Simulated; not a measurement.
Here is a crystal structure:

```xyz
12
Lattice="3.7996 0.0000 0.0000 0.0000 3.7996 0.0000 0.0000 0.0000 9.6958" Properties=species:S:1:pos:R:3 pbc="T T T"
Ti    0.0000    0.0000    0.0000
Ti    0.0000    1.8998    2.4240
O     0.0000    0.0000    2.0023
O     0.0000    1.8998    4.4262
O     0.0000    1.8998    0.4217
O     1.8998    1.8998    2.8456
Ti    1.8998    1.8998    4.8479
Ti    1.8998    0.0000    7.2719
O     1.8998    1.8998    6.8502
O     1.8998    0.0000    9.2742
O     1.8998    0.0000    5.2696
O     0.0000    0.0000    7.6936
```

Before looking at a picture, describe the arrangement of atoms.

Answer. Its composition is TiO₂. Symmetry: I4_1/amd (No. 141), body-centred tetragonal lattice. Among the common structure types it is anatase. Atoms per cell: 12 (4 Ti, 8 O). Each Ti is bonded to six O at 1.95 to 2.00 Å. O is coordinated by three Ti at 1.95 to 2.00 Å. Some metal-metal contacts may not be counted. The bonds build a three-dimensional framework.

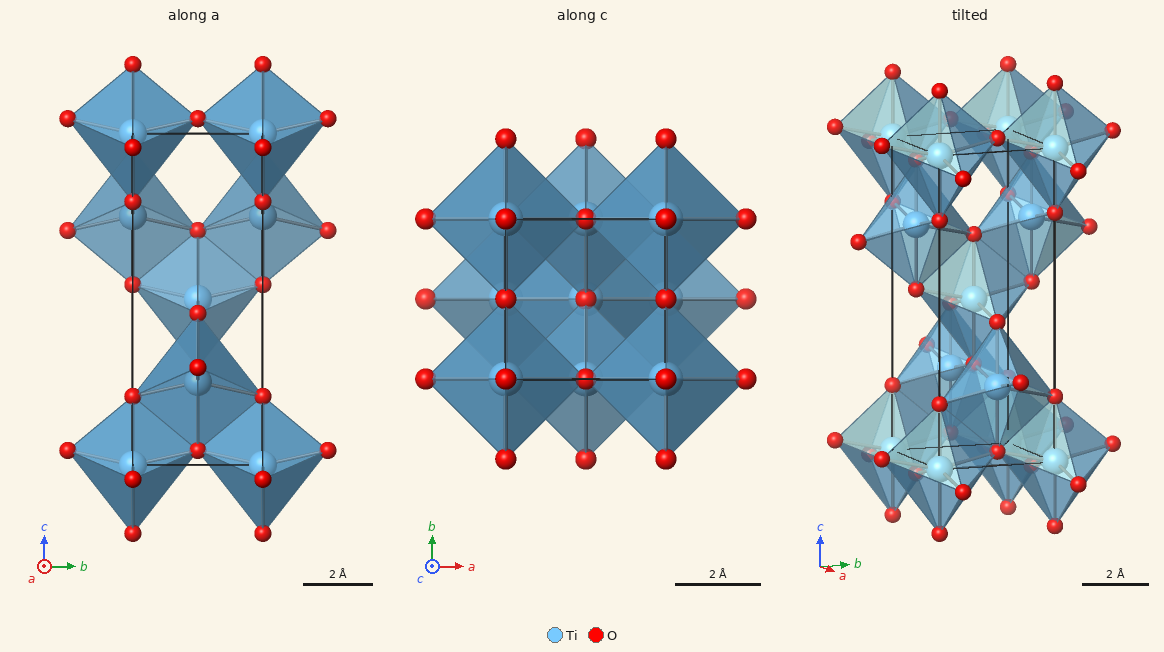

Figure: polyhedral view along the a axis, along the c axis and slightly off an axis. One conventional unit cell is framed, with atoms on its boundary repeated. Some atoms of the next cells are drawn as well. Colours: titanium blue, oxygen red.

Origin of the cell: a structure as deposited in the Crystallography Open Database. Earlier steps of the study, as a rule a relaxation of our own, may have changed the cell and positions, so they can lie some per cent off the listed ones. It was the input of a calculation with the program.

Timing: a run of the PBE single point behind this (6 atoms in its input) took 3.2 min of wall time on one thread of Intel Xeon Platinum 8259CL (Skylake/Cascade Lake), with a peak memory of 0.72 GiB. The command was `dft run input.yaml --threads 1 --pin off --max-ram 2560MiB --backend cpu --events-out ev --progress --plain --runs-dir out`. The host was shared, and the program was a development build.
